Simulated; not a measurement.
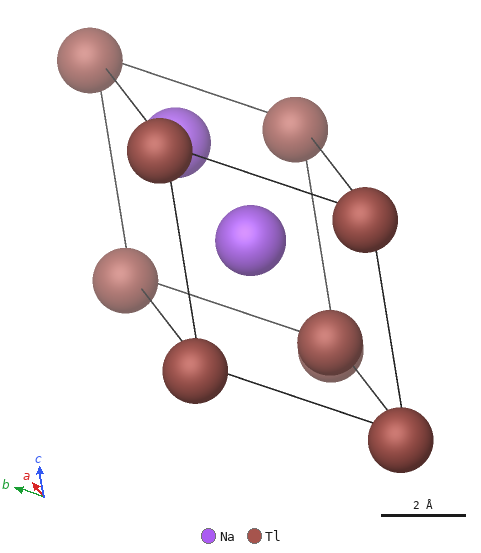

Spheres-only drawing of the structure, looking from a general direction. The parallelepiped is the simulation cell.

Input deck:
```yaml
crystal:
  lattice:
    - [-0.009637074, 3.756516504, 3.676879908]
    - [3.639190731, -0.036755352, 3.703998186]
    - [3.699329061, 3.843773112, -0.096893682]
  atoms:
    - { symbol: Na, position: [0.5088359703, 0.4929229245, 0.5149238348] }
    - { symbol: Na, position: [0.7430956014, 0.7326011298, 0.7871616738] }
    - { symbol: Tl, position: [-0.0181631997, 0.0363678955, -0.0320683747] }
    - { symbol: Tl, position: [0.266231628, 0.2381080502, 0.2299828662] }
basis:
  ecutwfc: 420
kpoints:
  mp_grid: { grid: [8, 8, 8] }
hamiltonian:
  xc: pbe
scf:
  occupations: { method: gaussian, width: 0.1 }
output:
  forces: true
  stress: true
  eigenvalues: true
  populations: true
```

Computed with DFT PBE, scalar-relativistic, plane waves, PAW. Settings: a 420 eV plane-wave basis, an 8×8×8 sampling of the Brillouin zone, Gaussian smearing of 0.1 eV, no spin polarisation.

Question: Metal or not?

Answer: No gap: in this calculation bands cross the Fermi level.

Question: What pressure does the calculation give for this cell?

Answer: The computed pressure is 2.3 GPa (compressed: it would expand).

The starting point was a measured structure from the Crystallography Open Database. The cell was then strained or its atoms displaced on purpose. It was run through an electronic-structure code as a DFT input.

Run time: the PBE single point behind this (4 atoms in its input) took 47 s of wall time on one thread (processor not recorded). The program was a development build.
